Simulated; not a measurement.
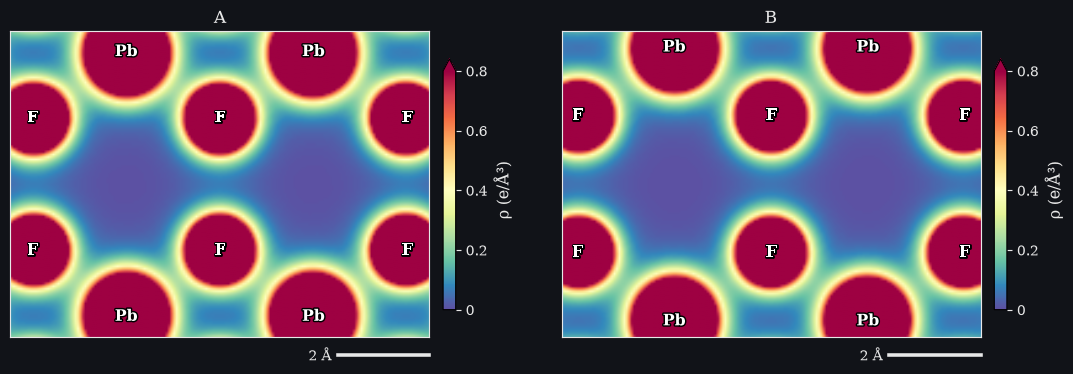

PbF$_{2}$. The valence pseudo-density of two cells that differ in size, on the (011̄) plane of each (indices in the axes of the calculation cell), at one length scale and on one colour scale; one has 16.3 and the other 18.0 Å³ an atom.

Computed with Kohn-Sham DFT of a periodic cell, r2SCAN, built-in PAW.

Core electrons are frozen (PAW), and the valence fields are smoothed inside the atomic spheres.

The larger cell:

```yaml
crystal:
  lattice:
    - [0.00000, 3.00266, 3.00266]
    - [3.00266, 0.00000, 3.00266]
    - [3.00266, 3.00266, 0.00000]
  atoms:
    - { symbol: Pb, position: [0.00000, 0.00000, 0.00000] }
    - { symbol: F, position: [0.75000, 0.75000, 0.75000] }
    - { symbol: F, position: [0.25000, 0.25000, 0.25000] }
```

The smaller cell: a = 4.106 Å, b = 4.106 Å, c = 4.106 Å, α = 60.00°, β = 60.00°, γ = 60.00°.

### Which panel shows the smaller cell, and what does the compression change?

Panel A is the smaller cell, by 10 % in volume. From the larger cell to the smaller, Pb–F goes from 2.60 to 2.51 Å, and the density at its midpoint from 0.23 to 0.27 e/Å³; the pressure goes from −3.0 to 5 GPa.

Of two timed runs behind this (r2SCAN single point; inputs of 3 atoms), the shorter took 3.7 s of wall time and the longer 4.2 s, on 2 threads of Intel Xeon Platinum 8259CL (Skylake/Cascade Lake). Launch command: `dft run input.yaml --threads 2 --pin off --max-ram 5632MiB --backend cpu --events-out ev --progress --plain --runs-dir out`. The hosts were shared, and the program was a development build.
